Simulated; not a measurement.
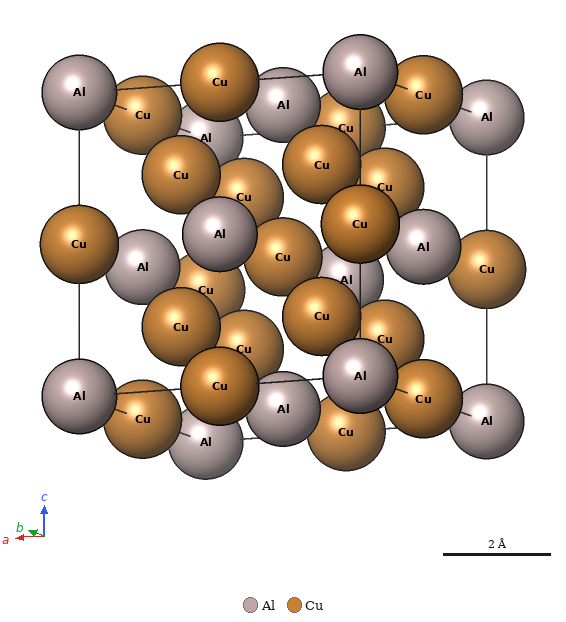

The starting structure (spheres-only view of the cell 4 times as large as that of the calculation, set on its symmetry axes, seen at an oblique angle).

Geometry relaxation of AlCu$_{3}$ (part 1 of 2)

System: AlCu$_{3}$ (4 atoms in the cell).
Method: DFT r2SCAN, scalar-relativistic, plane waves, PAW, no spin polarisation.

The structure derives from a Materials Project entry.

Log:
```
Engine: dft, x86_64-unknown-linux-gnu
Pseudopotentials: kind: paw
Pseudopotential: Al, paw, valence charge 3, recommended cutoff 500 eV (meta_gga), Al.paw
Pseudopotential: Cu, paw, valence charge 19, recommended cutoff 500 eV (meta_gga), Cu.paw
Functional definition: r2SCAN
  parameter k0 = 0.174
  parameter k1 = 0.065
  parameter a1 = 4.9479
  exchange = r2scan_x(k0 = k0, k1 = k1, a1 = a1)
  correlation = r2scan_c
Crystal: 4 atoms, lattice volume = 48.176 Å³
Basis set: ecut = 500 eV, 1243 PW (Γ), exchange–correlation on 120×120×120 points (64 copies of the dense FFT grid, shifted against one another)
Bands: 36, of which v1, the nominal top of the filled ones, is band 30 counted from 1 (29 counted from 0)
Symmetry: 48 space group operations
Space group: Fm-3m (ITA 225), of the structure as read, at distance tolerance 3.6e-5 Å
k-points: 72 of 1728
Non-local potential: Al, projectors of the file, l = 0: 2, l = 1: 2, l = 2: 1
Non-local potential: Cu, projectors of the file, l = 0: 3, l = 1: 2, l = 2: 3, l = 3: 1
PAW form: soft (Blöchl's): semilocal exchange-correlation on the pseudo side does not see the compensation charge
PAW frozen core: Al, regenerated for the run's functional (the file was generated under x = pbe(κ = 0.804, μ = 0.2195149727645171), c = pbe(β = 0.06672455060314922))
PAW frozen core: Cu, regenerated for the run's functional (the file was generated under x = pbe(κ = 0.804, μ = 0.2195149727645171), c = pbe(β = 0.06672455060314922))
PAW one-centre angular grid: Al, 302 points (default); XC on 160 Gauss nodes
PAW one-centre angular grid: Cu, 590 points (default); XC on 160 Gauss nodes
Initial density: superposition of atomic densities (neutral atoms: chi_scale 0, normalization atom), corrected by the library's trained network
Initial wavefunctions: pseudopotential atomic-orbital guess
Functional: x = r2scan, c = r2scan; τ floored in thin density (d = 2e-4 eV/Å³)
SCF iter   1: F=—  HF=-20434.924650 eV  |F-HF|=—  |Δ(HF+E_count)|=         —  Δρ=3.79e-2  dr2=4.21e-1  dr2_τ=7.59e-3  ethr=1.77e-3  ⟨swp⟩=5.1  Hψ=8920  notcnv=0  defer=2
preconditioner: auto → none  [insulator: Δε(μ)=0.122 eV  Ē_g=9.580 eV  σ=0.100 eV  W_gap=0.56  n_scr=14 (ndim 8)  ℏωp=32.1 eV  f_vac=0.000  D(μ)=0.89/eV (n_scr^D=0)  ε∞_Penn≈12.2]
SCF iter   2: F=—  HF=-20435.027607 eV  |F-HF|=—  |Δ(HF+E_count)|=   1.03e-1  Δρ=4.78e-2  dr2=6.80e-1  dr2_τ=4.22e-3  ethr=7.01e-4  ⟨swp⟩=2.5  Hψ=5054  notcnv=0  defer=102
SCF iter   3: F=—  HF=-20434.865455 eV  |F-HF|=—  |Δ(HF+E_count)|=   1.62e-1  Δρ=7.28e-3  dr2=1.54e-2  dr2_τ=2.80e-4  ethr=7.01e-4  ⟨swp⟩=2.0  Hψ=4322  notcnv=0  defer=105
SCF iter   4: F=—  HF=-20434.867315 eV  |F-HF|=—  |Δ(HF+E_count)|=   1.86e-3  Δρ=1.18e-2  dr2=4.71e-2  dr2_τ=1.49e-4  ethr=2.57e-5  ⟨swp⟩=2.0  Hψ=5124  notcnv=0  defer=104
SCF iter   5: F=—  HF=-20434.859975 eV  |F-HF|=—  |Δ(HF+E_count)|=   7.34e-3  Δρ=1.23e-3  dr2=7.17e-4  dr2_τ=4.29e-6  ethr=2.57e-5  ⟨swp⟩=2.0  Hψ=3979  notcnv=0  defer=104
SCF iter   6: F=—  HF=-20434.859856 eV  |F-HF|=—  |Δ(HF+E_count)|=   1.19e-4  Δρ=1.61e-4  dr2=8.55e-6  dr2_τ=3.12e-7  ethr=1.20e-6  ⟨swp⟩=1.4  Hψ=3364  notcnv=0  defer=104
SCF iter   7: F=—  HF=-20434.859849 eV  |F-HF|=—  |Δ(HF+E_count)|=   7.10e-6  Δρ=2.63e-5  dr2=1.93e-7  dr2_τ=9.26e-9  ethr=1.43e-8  ⟨swp⟩=2.0  Hψ=3758  notcnv=0  defer=104
SCF iter   8: F=-20434.859849 eV  HF=-20434.859849 eV  |F-HF|=3.38e-8  |Δ(HF+E_count)|=   1.89e-7  Δρ=1.03e-5  dr2=2.94e-8  dr2_τ=1.53e-10  ethr=1.67e-10  ⟨swp⟩=11.0  Hψ=17510  notcnv=0
SCF 1 converged in 8 iterations: F = -20434.859849 eV  dr2 = 2.94e-8
  greatest PAW one-centre occupation: 1.000 electrons in one spin orbital (limit 2), on the Cu atom at site 1 (counted from 0), in its partial waves of l = 0
relax step   1: F+E_penalty+E_count = -20434.85984903 eV  Δ(F+E_penalty+E_count) = +0.000e0 eV  max|allowed force component| = 1.735e-17 eV/Å  Δτ_max = 0.0000 Å  P = +0.423 GPa  Ω = 48.176 Å³  (8 SCF iters, dr2 threshold 1.00e-7 eV, accepted)
Crystal: 4 atoms, lattice volume = 48.254 Å³
Initial density: handed on by an earlier stage of this run
Initial wavefunctions: those handed on with the density
iter 1 solved again at ethr=2.99e-7 eV; its pass at ethr=3.10e-3 eV (dr2=1.80e-4 eV) is discarded
SCF iter   1: F=—  HF=-20434.859864 eV  |F-HF|=—  |Δ(HF+E_count)|=         —  Δρ=7.12e-4  dr2=1.59e-4  dr2_τ=8.86e-5  ethr=2.99e-7  ⟨swp⟩=1.1  Hψ=8638  notcnv=0
preconditioner: auto → Kerker (q_TF=auto, 2.829 Å⁻¹)  [metal: Δε(μ)=0.041 eV  Ē_g=9.347 eV  σ=0.100 eV  W_gap=0.22  n_scr=14 (ndim 8)  ℏωp=32.1 eV  f_vac=0.003  D(μ)=0.97/eV (n_scr^D=8)]
SCF iter   2: F=—  HF=-20434.859981 eV  |F-HF|=—  |Δ(HF+E_count)|=   1.17e-4  Δρ=4.25e-4  dr2=3.34e-5  dr2_τ=1.35e-6  ethr=2.64e-7  ⟨swp⟩=2.8  Hψ=4626  notcnv=0
SCF iter   3: F=—  HF=-20434.859965 eV  |F-HF|=—  |Δ(HF+E_count)|=   1.61e-5  Δρ=8.60e-5  dr2=4.53e-6  dr2_τ=2.65e-8  ethr=5.57e-8  ⟨swp⟩=2.5  Hψ=4320  notcnv=0
SCF iter   4: F=—  HF=-20434.859965 eV  |F-HF|=—  |Δ(HF+E_count)|=   5.35e-7  Δρ=3.93e-5  dr2=5.92e-7  dr2_τ=8.62e-9  ethr=7.56e-9  ⟨swp⟩=2.0  Hψ=3737  notcnv=0
SCF iter   5: F=—  HF=-20434.859966 eV  |F-HF|=—  |Δ(HF+E_count)|=   9.10e-7  Δρ=8.30e-5  dr2=1.88e-6  dr2_τ=8.34e-9  ethr=6.67e-10  ⟨swp⟩=8.9  Hψ=20265  notcnv=0  recentre
SCF iter   6: F=-20434.859965 eV  HF=-20434.859965 eV  |F-HF|=1.63e-7  |Δ(HF+E_count)|=   2.69e-7  Δρ=3.94e-5  dr2=3.12e-7  dr2_τ=5.97e-10  ethr=6.67e-10  ⟨swp⟩=5.5  Hψ=15784  notcnv=0
SCF 2 converged in 6 iterations: F = -20434.859965 eV  dr2 = 3.12e-7
relax step   2: F+E_penalty+E_count = -20434.85996525 eV  Δ(F+E_penalty+E_count) = -1.162e-4 eV  max|allowed force component| = 7.864e-17 eV/Å  Δτ_max = 0.0000 Å  P = +0.174 GPa  Ω = 48.254 Å³  energy of the carried Pulay correction = -3.001e-5 eV  (6 SCF iters, dr2 threshold 4.00e-7 eV, accepted)
Crystal: 4 atoms, lattice volume = 48.309 Å³
iter 1 solved again at ethr=1.31e-7 eV; its pass at ethr=3.10e-3 eV (dr2=7.87e-5 eV) is discarded
SCF iter   1: F=—  HF=-20434.859931 eV  |F-HF|=—  |Δ(HF+E_count)|=         —  Δρ=4.61e-4  dr2=6.95e-5  dr2_τ=4.30e-5  ethr=1.31e-7  ⟨swp⟩=1.5  Hψ=8904  notcnv=0
preconditioner: auto → Kerker (q_TF=auto, 2.829 Å⁻¹)  [metal: Δε(μ)=0.041 eV  Ē_g=9.337 eV  σ=0.100 eV  W_gap=0.22  n_scr=14 (ndim 8)  ℏωp=32.1 eV  f_vac=0.003  D(μ)=0.97/eV (n_scr^D=8)]
SCF iter   2: F=—  HF=-20434.859982 eV  |F-HF|=—  |Δ(HF+E_count)|=   5.09e-5  Δρ=2.96e-4  dr2=1.61e-5  dr2_τ=5.84e-7  ethr=1.16e-7  ⟨swp⟩=2.5  Hψ=4399  notcnv=0
SCF iter   3: F=—  HF=-20434.859974 eV  |F-HF|=—  |Δ(HF+E_count)|=   7.14e-6  Δρ=5.97e-5  dr2=2.14e-6  dr2_τ=1.13e-8  ethr=2.68e-8  ⟨swp⟩=2.1  Hψ=3875  notcnv=0
SCF iter   4: F=—  HF=-20434.859974 eV  |F-HF|=—  |Δ(HF+E_count)|=   4.53e-8  Δρ=3.03e-5  dr2=3.22e-7  dr2_τ=5.38e-9  ethr=3.57e-9  ⟨swp⟩=2.0  Hψ=3793  notcnv=0
SCF iter   5: F=—  HF=-20434.859975 eV  |F-HF|=—  |Δ(HF+E_count)|=   4.61e-7  Δρ=5.93e-5  dr2=9.55e-7  dr2_τ=4.17e-9  ethr=1.26e-10  ⟨swp⟩=8.2  Hψ=18023  notcnv=0  recentre
SCF iter   6: F=—  HF=-20434.859975 eV  |F-HF|=—  |Δ(HF+E_count)|=   1.34e-7  Δρ=3.00e-5  dr2=1.83e-7  dr2_τ=3.58e-10  ethr=5.37e-10  ⟨swp⟩=2.0  Hψ=3778  notcnv=0
SCF iter   7: F=-20434.859975 eV  HF=-20434.859975 eV  |F-HF|=2.26e-8  |Δ(HF+E_count)|=   3.67e-9  Δρ=1.24e-5  dr2=3.63e-8  dr2_τ=1.04e-10  ethr=1.26e-10  ⟨swp⟩=6.8  Hψ=13247  notcnv=0
SCF 3 converged in 7 iterations: F = -20434.859975 eV  dr2 = 3.63e-8
relax step   3: F+E_penalty+E_count = -20434.85997464 eV  Δ(F+E_penalty+E_count) = -9.394e-6 eV  max|allowed force component| = 8.095e-17 eV/Å  Δτ_max = 0.0000 Å  P = +0.002 GPa  Ω = 48.309 Å³  energy of the carried Pulay correction = -5.093e-5 eV  (7 SCF iters, dr2 threshold 7.55e-8 eV, accepted)
Initial wavefunctions: pseudopotential atomic-orbital guess (no wavefunctions were taken with the density)
iter 1 solved again at ethr=3.62e-9 eV; its pass at ethr=3.10e-3 eV (dr2=2.17e-6 eV) is discarded
SCF iter   1: F=—  HF=-20434.860026 eV  |F-HF|=—  |Δ(HF+E_count)|=         —  Δρ=9.60e-6  dr2=2.06e-8  dr2_τ=5.34e-9  ethr=3.62e-9  ⟨swp⟩=3.7  Hψ=16480  notcnv=0
preconditioner: auto → Kerker (q_TF=auto, 2.829 Å⁻¹)  [metal: Δε(μ)=0.041 eV  Ē_g=9.335 eV  σ=0.100 eV  W_gap=0.22  n_scr=14 (ndim 8)  ℏωp=32.1 eV  f_vac=0.003  D(μ)=0.98/eV (n_scr^D=8)]
SCF iter   2: F=—  HF=-20434.860026 eV  |F-HF|=—  |Δ(HF+E_count)|=   4.07e-9  Δρ=1.07e-5  dr2=4.29e-8  dr2_τ=4.77e-10  ethr=3.43e-11  ⟨swp⟩=2.0  Hψ=4742  notcnv=0
SCF iter   3: F=—  HF=-20434.860026 eV  |F-HF|=—  |Δ(HF+E_count)|=   4.14e-9  Δρ=2.95e-6  dr2=6.42e-9  dr2_τ=1.49e-10  ethr=3.43e-11  ⟨swp⟩=2.0  Hψ=3754  notcnv=0
SCF iter   4: F=—  HF=-20434.860026 eV  |F-HF|=—  |Δ(HF+E_count)|=  5.46e-11  Δρ=2.96e-6  dr2=2.75e-9  dr2_τ=2.37e-11  ethr=1.07e-11  ⟨swp⟩=2.0  Hψ=3876  notcnv=0
SCF iter   5: F=—  HF=-20434.860026 eV  |F-HF|=—  |Δ(HF+E_count)|=  1.46e-10  Δρ=1.46e-6  dr2=7.17e-10  dr2_τ=8.91e-12  ethr=4.58e-12  ⟨swp⟩=2.0  Hψ=3733  notcnv=0
SCF iter   6: F=—  HF=-20434.860026 eV  |F-HF|=—  |Δ(HF+E_count)|=  5.46e-11  Δρ=5.61e-7  dr2=1.39e-10  dr2_τ=1.46e-12  ethr=1.19e-12  ⟨swp⟩=2.0  Hψ=3501  notcnv=0
SCF iter   7: F=-20434.860026 eV  HF=-20434.860026 eV  |F-HF|=3.64e-12  |Δ(HF+E_count)|=  4.37e-11  Δρ=1.47e-7  dr2=1.05e-11  dr2_τ=1.47e-13  ethr=1.00e-12  ⟨swp⟩=4.0  Hψ=11244  notcnv=0
SCF 4 converged in 7 iterations: F = -20434.860026 eV  dr2 = 1.05e-11
relax step   4: F+E_penalty+E_count = -20434.86002590 eV  Δ(F+E_penalty+E_count) = -5.126e-5 eV  max|allowed force component| = 8.095e-17 eV/Å  Δτ_max = 0.0000 Å  P = +0.004 GPa  Ω = 48.309 Å³  stress off target by 3.63e-3 GPa  SCF on the basis re-selected at this cell (its energy is not comparable with the rows above)  (7 SCF iters)
```

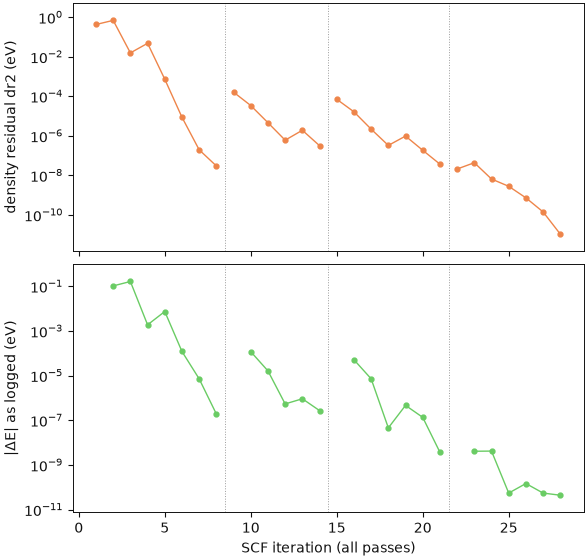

Convergence of the self-consistent field: density residual dr2 and size of the energy change against the SCF iteration. The dotted lines part the SCF passes of the relaxation: geometry steps, rejected trials and re-solves on a re-selected basis. The passes take 8, 6, 7 and 7 iterations.

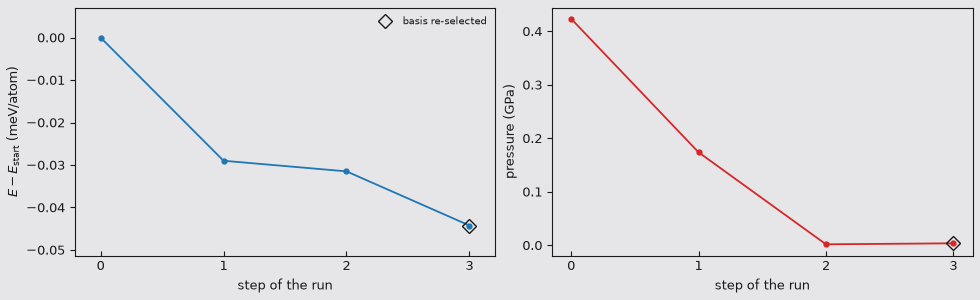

Progress of the relaxation, step by step (the first geometry is step 0 here and step 1 in the log). The energy falls by next to nothing (0.0 meV per atom) in 2 geometry steps. All forces vanish by symmetry, so only the cell relaxes. Pressure: 0.42 GPa at the start and 0.00 GPa at the end. No atom moves by more than 0.005 Å relative to the cell. Cell: a = b = c 5.776 → 5.781 Å (+0.1 %). Volume +0.3 %. The space group stays Fm-3m (No. 225). A last SCF at the same geometry on a re-selected plane-wave basis shifts the energy by next to nothing (0.0 meV per atom).

```
basis re-selected at this cell: Δ(F+E_penalty+E_count) = -5.126e-5 eV, ΔP = +0.002 GPa vs the last step (what re-selecting the basis moved, of the pressure what is left beyond the Pulay correction that the steps carried, after the strain that the cell walked since its last selection, with what the two solves' SCF thresholds leave and, on support functions, any second-order correction that the steps lacked; it is no measure of the basis error at this ecutwfc). This SCF's stress stands 3.63e-3 GPa from its target on what of the cell is left free (relax.cell.stress_tol is 5.00e-2 GPa) and its largest allowed force component is 8.10e-17 eV/Å (relax.f_tol is 5.00e-3 eV/Å): within both
SCF converged after 7 iterations
Free energy (F): -20434.860026 eV
Harris-Foulkes:  -20434.860026 eV  (|F-HF|=3.64e-12)
Internal energy: -20434.855144 eV  (E = F + TS)
E sigma→0 (E₀):  -20434.857585 eV
Entropy (-TS):   -0.004882 eV (-1.221 meV/atom)
Fermi energy:    15.173481 eV
```

Cost: a run of the r2SCAN cell relaxation behind this (4 atoms in its input) took 66 s on one thread of Intel Xeon Platinum 8259CL (Skylake/Cascade Lake), with a peak memory of 0.61 GiB. Launch command: `dft run input.yaml --threads 1 --pin off --max-ram 2560MiB --backend cpu --events-out ev --progress --plain --runs-dir out`. The host was shared, so the time is rough. The program was a development build.
